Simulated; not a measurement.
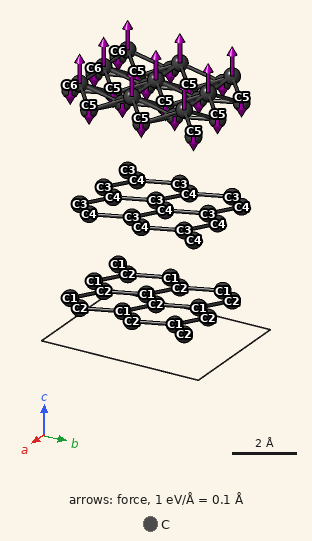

Starting geometry of a slab of composition C (cut from the C2/m phase) with the computed forces as purple arrows. A ball-and-stick model of the 3 × 3 repeat of the cell, outlined in the plane, without the vacuum, seen slightly off an axis.

Case: C put at a hollow C-C site. The slab is the (0 0 1) face of C with C on it. 2 atoms are held fixed.

Method: DFT PBE+D3(BJ), scalar-relativistic, plane waves, PAW.

Input
```yaml
crystal:
  lattice:
    - [2.4649373942, 0.0, 0.0]
    - [1.2324826688, 2.1346903355, 0.0]
    - [0.0, 0.0, 25.748660793]
  atoms:
    - { symbol: C, position: [0.1656238015, 0.1656238015, 0.3301142559] }
    - { symbol: C, position: [0.4989565371, 0.4989565371, 0.3301441472] }
    - { symbol: C, position: [0.4979139708, 0.4979139708, 0.4611480831] }
    - { symbol: C, position: [0.8312467065, 0.8312467065, 0.4611779744] }
    - { symbol: C, position: [0.8302041402, 0.8302041402, 0.5921819102] }
    - { symbol: C, position: [0.1635368758, 0.1635368758, 0.5922118015] }
    - { symbol: C, position: [0.496870508, 0.496870508, 0.613183766], spin: 2.0 }
basis:
  ecutwfc: 420
kpoints:
  mp_grid: { grid: [12, 12, 1] }
hamiltonian:
  xc: pbe
  dispersion: d3bj
scf:
  occupations: { method: gaussian, width: 0.05 }
output:
  forces: true
  eigenvalues: true
  populations: true
  write_density: true
  write_potential: true
  elf: true
  volumetric_format: npy
magnetization:
  spin_polarized: true
relax:
  adjacent_minimum: "off"
  f_tol: 0.03
  max_steps: 70
  constraints: [{ sites: [0, 1] }]
efield:
  axis: 3
  dipole_correction: true
  ramp_width: 0.04
```

Command:
```bash
dft run input.yaml --threads 1 --pin off --max-ram 2560MiB --backend cpu --events-out ev --progress --plain --runs-dir out
```

> What follows when this structure is relaxed?

It isn't relaxed: the largest force vector, on C7, is 9.80 eV/Å. The final displacements follow the starting forces only in part (cosine between the two patterns 0.82). The energy falls by 9.330 eV per cell of the calculation in 16 geometry steps. Largest force component: 9.8 eV/Å at the start, 0.0035 eV/Å at the end. C7 moves most: 2.85 Å along the normal (+c). The lattice vectors keep their values. Near-neighbour distances that change, for instance: C5–C7 1.522 → 3.691 Å, C6–C7 1.522 → 3.683 Å, C5–C7 (another image) 1.522 → 3.668 Å, C6–C7 (another image) 1.522 → 3.660 Å. Near contacts open: C5–C7 (1.52 → 3.67 Å), C5–C7 (1.52 → 3.69 Å), C6–C7 (1.52 → 3.66 Å), C6–C7 (1.52 → 3.68 Å). The program noted that the starting moments weren't kept. The run may lie on a higher electronic state than the lowest, so the end point isn't shown to be the ground-state structure.

Limits of the set-up: the periodic images lie only 2.5 Å apart, so the values are limited by the cell's size.

Timing: the PBE+D3(BJ) relaxation behind this (7 atoms in its input) took 14 min of wall time on one thread of Intel Xeon Platinum 8488C (Sapphire Rapids), with a peak memory of 0.56 GiB. The host was shared, so the time is rough. The program was a development build.
